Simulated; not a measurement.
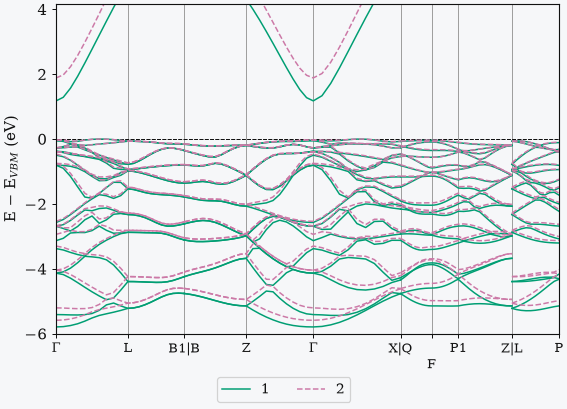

Band structures of corundum-type In₂O₃, space group R-3c, 10 atoms in the primitive cell (a = 5.487 Å, c = 14.510 Å (hexagonal axes)), by two methods on the same cell. Each is counted from its own valence-band top.

Which curve is which? The methods: r2SCAN, LDA.

Answer. 1 is LDA; 2 is r2SCAN. LDA gives a gap of 1.18 eV along the path and r2SCAN gives a gap of 1.88 eV along the path.

Settings. LDA: built-in PAW, no spin polarisation, no spin-orbit coupling, 6×6×6 k mesh, 420 eV cutoff, Fermi-Dirac smearing of 0.05 eV. r2SCAN: built-in PAW, no spin polarisation, no spin-orbit coupling, 6×6×6 k mesh, 500 eV cutoff, Fermi-Dirac smearing of 0.05 eV.

In reduced coordinates of the cell that was run, L is (0.5, 0, 0), B1 is (0.5, 0.238, −0.238), B is (0.762, 0.5, 0.238), Z is (0.5, 0.5, 0.5), X is (0.369, 0, −0.369), Q is (0.631, 0.369, 0), F is (0.5, 0.5, 0), P1 is (0.631, 0.631, 0.238) and P is (0.762, 0.369, 0.369). The PAW data sets were made with another functional. LDA, GGA and most meta-GGA functionals understate gaps. The usual form of In2O3 is bixbyite.

Wall-clock times with 10 atoms in the input: LDA band structure, 10 s on 4 threads of Intel Xeon Platinum 8375C (Ice Lake); r2SCAN band structure, 16 s on 4 threads of Arm Neoverse V2. The times give a sense of scale, and aren't a controlled comparison. The hosts were shared with other jobs. The program was a development build.
